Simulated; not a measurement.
Zn₂₃CuO₂₄ (cell with a defect)

```yaml
crystal:
  lattice:
    - [-3.27939, 5.68007, 5.29323]
    - [-3.27939, -5.68007, 5.29323]
    - [6.55878, 0.00000, 5.29323]
  atoms:
    - { symbol: Cu, position: [0.33490, 0.66823, 0.50156] }
    - { symbol: Zn, position: [0.66556, 0.50061, 0.33394] }
    - { symbol: Zn, position: [0.00190, 0.83286, 0.66660] }
    - { symbol: Zn, position: [0.16727, 0.50061, 0.83223] }
    - { symbol: Zn, position: [0.49953, 0.83326, 0.16856] }
    - { symbol: Zn, position: [0.16728, 0.99890, 0.33394] }
    - { symbol: Zn, position: [0.49993, 0.33523, 0.66619] }
    - { symbol: Zn, position: [0.83354, 0.66654, 0.00042] }
    - { symbol: Zn, position: [0.83376, 0.16688, 0.49987] }
    - { symbol: Zn, position: [0.33320, 0.16709, 0.00021] }
    - { symbol: Zn, position: [0.66664, 0.99998, 0.83331] }
    - { symbol: Zn, position: [0.99909, 0.33243, 0.16576] }
    - { symbol: Zn, position: [0.33232, 0.49996, 0.16731] }
    - { symbol: Zn, position: [0.66606, 0.33323, 0.00009] }
    - { symbol: Zn, position: [0.00064, 0.66565, 0.33329] }
    - { symbol: Zn, position: [0.16662, 0.33398, 0.49899] }
    - { symbol: Zn, position: [0.50045, 0.66767, 0.83432] }
    - { symbol: Zn, position: [0.16708, 0.83334, 0.99992] }
    - { symbol: Zn, position: [0.50001, 0.16659, 0.33374] }
    - { symbol: Zn, position: [0.83326, 0.50041, 0.66668] }
    - { symbol: Zn, position: [0.83342, 0.99939, 0.16657] }
    - { symbol: Zn, position: [0.33434, 0.00098, 0.66712] }
    - { symbol: Zn, position: [0.66765, 0.83379, 0.50101] }
    - { symbol: Zn, position: [0.99990, 0.16675, 0.83273] }
    - { symbol: O, position: [0.46316, 0.79650, 0.62983] }
    - { symbol: O, position: [0.79302, 0.62651, 0.45949] }
    - { symbol: O, position: [0.12713, 0.96004, 0.79304] }
    - { symbol: O, position: [0.29318, 0.62616, 0.95969] }
    - { symbol: O, position: [0.62670, 0.95971, 0.29380] }
    - { symbol: O, position: [0.29283, 0.12635, 0.45984] }
    - { symbol: O, position: [0.62637, 0.46046, 0.79337] }
    - { symbol: O, position: [0.96029, 0.79272, 0.12644] }
    - { symbol: O, position: [0.95977, 0.29363, 0.62605] }
    - { symbol: O, position: [0.45938, 0.29310, 0.12696] }
    - { symbol: O, position: [0.79321, 0.12654, 0.95988] }
    - { symbol: O, position: [0.12516, 0.45849, 0.29182] }
    - { symbol: O, position: [0.45824, 0.62584, 0.29325] }
    - { symbol: O, position: [0.79210, 0.45971, 0.12693] }
    - { symbol: O, position: [0.12658, 0.79157, 0.45917] }
    - { symbol: O, position: [0.29250, 0.45991, 0.62490] }
    - { symbol: O, position: [0.62664, 0.79369, 0.96183] }
    - { symbol: O, position: [0.29322, 0.95992, 0.12654] }
    - { symbol: O, position: [0.62659, 0.29320, 0.45989] }
    - { symbol: O, position: [0.95987, 0.62656, 0.79326] }
    - { symbol: O, position: [0.96027, 0.12544, 0.29305] }
    - { symbol: O, position: [0.46035, 0.12849, 0.79331] }
    - { symbol: O, position: [0.79516, 0.95997, 0.62702] }
    - { symbol: O, position: [0.12638, 0.29360, 0.95877] }
```

Spin-polarised.

The calculation used an electronic-structure code, DFT PBE, scalar-relativistic, plane waves, PAW.

In a PAW calculation such maps are meaningful between the atoms, not at the nuclei.

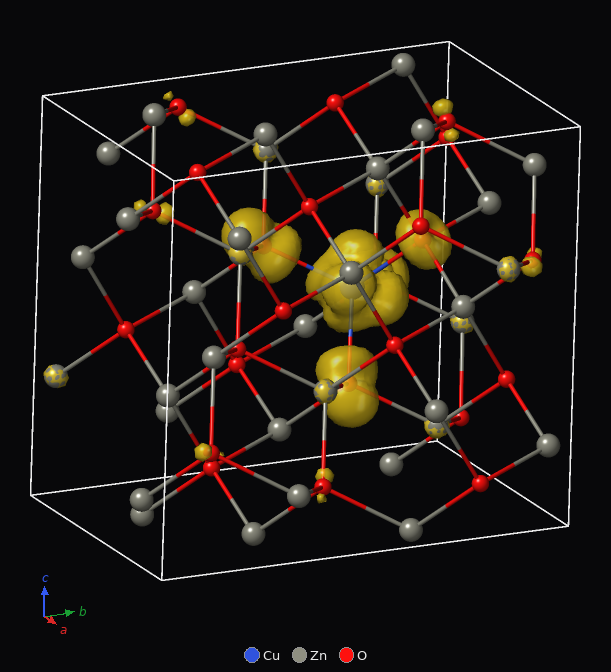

Figure 1. Isosurfaces of the spin density (up minus down) at +0.015 (yellow) and −0.015 e/Å³ (cyan), seen slightly off an axis. Sticks mark near contacts.

**Where is the spin, and how is it ordered?**

The largest spin moments sit on Cu: +0.6 μB in one cell of 48 atoms, with smaller moments on O (up to +0.08 μB): with much of the spin spread outside that site. The cell of the calculation (48 atoms) carries 1.0 μB of net spin moment. Only one sign reaches the isovalue.

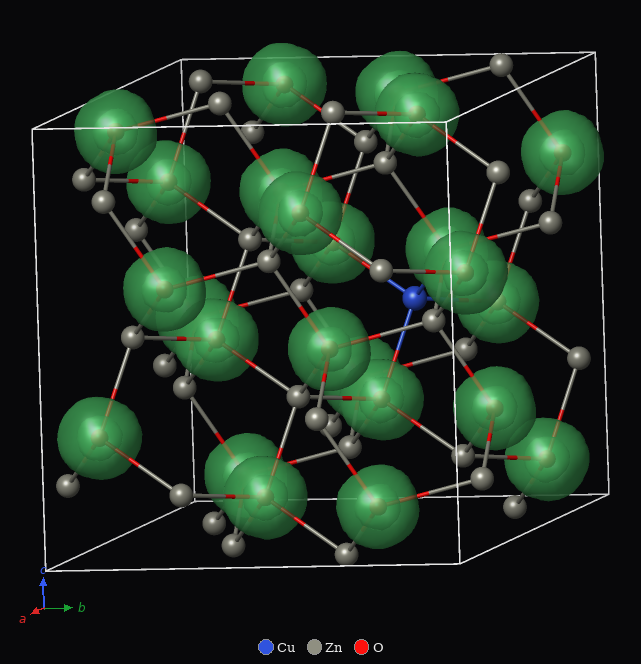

Figure 2. Isosurface of the electron localisation function at 0.75 (green), seen slightly off an axis. Only the valence region is drawn (cores and ρ < 0.01 e/Å³ removed). Sticks mark near contacts.

**Describe the localisation domains.**

At this value the surface marks out 24 regions wrapped around O (the valence shell of each), counted in one cell of 48 atoms. Any copies at cell faces, edges or corners count once. Along the contacts the grid gives the following. Zn–O (1.99 Å): the ELF peaks at about 0.85 in the valence shell of O, 0.6 Å from its nucleus, and is about 0.25 at the midpoint: no shared electron pair shows on this line. Cu–O (2.00 Å): the ELF peaks at about 0.85 in the valence shell of O, 0.6 Å from its nucleus, and is about 0.20 at the midpoint: no localised pair shows between them.

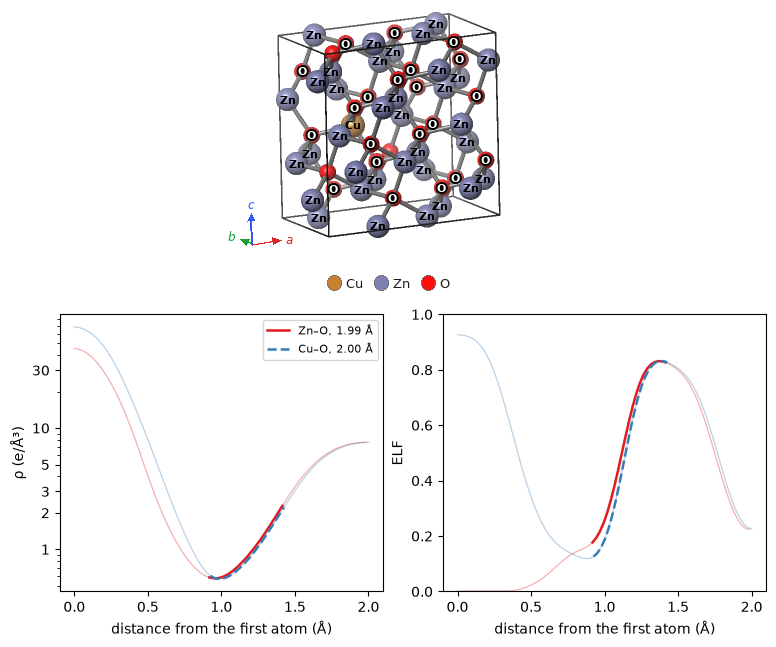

Figure 3. Valence pseudo-density and electron localisation function along straight lines between neighbouring atoms. Thin, pale parts lie inside the atomic spheres. The structure is drawn too.

**What can be read from the curves?**

Zn–O (1.99 Å): ρ is about 0.58 e/Å³ halfway; the ELF peaks at about 0.85 in the valence shell of O, 0.6 Å from its nucleus, and is about 0.25 at the midpoint: no shared electron pair shows on this line.
Cu–O (2.00 Å): ρ is about 0.57 e/Å³ halfway; the ELF peaks at about 0.85 in the valence shell of O, 0.6 Å from its nucleus, and is about 0.20 at the midpoint; no localised pair shows between them.

Time and hardware: a run of the PBE relaxation behind this (48 atoms in its input) took 4.1 min of wall time on 4 threads of Arm Neoverse V2, with a peak memory of 3.1 GiB. Launch command: `dft run input.yaml --threads 4 --pin off --max-ram 6144MiB --backend cpu --events-out ev --progress --plain --runs-dir out`. The host was shared, so the time is rough. The program was a development build.
